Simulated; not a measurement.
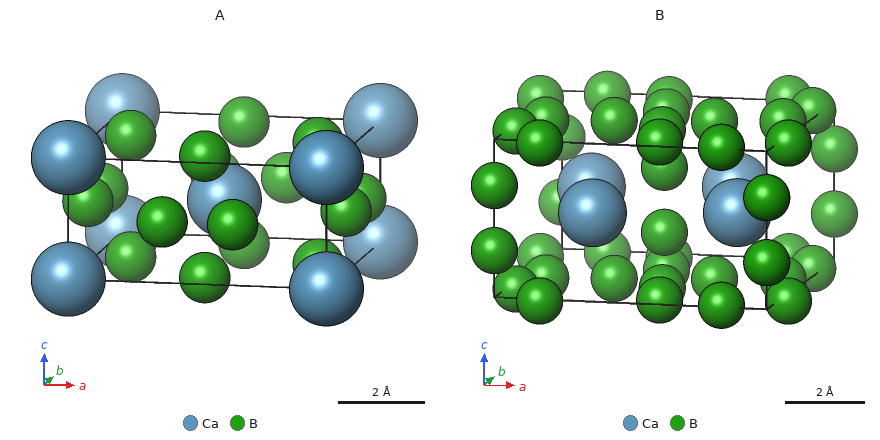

Two structures of CaB4, each relaxed to rest (conventional cells in solid outline, small ones repeated, not to one scale). Method: DFT PBE, scalar-relativistic, plane waves, PAW, without spin polarisation.

Give the type and space group of each.

A: 10 atoms a cell on a body-centred tetragonal lattice, I4/mmm. B: 20 atoms a cell on a primitive tetragonal lattice, P4/mbm.

Compare their energies: which is lower?

B is lower, by 1078 meV/atom at this level of theory (energies at zero smearing). Volumes: A 11.0, B 10.5 Å³/atom.

One or both may be structure types tried for this composition rather than known phases.

Time and hardware: of two timed runs behind this (PBE cell relaxation), the shorter needed 55 s of wall time and the longer 5.3 min, on one thread of Arm Neoverse V1 or Arm Neoverse V2. Shared hosts; development build.
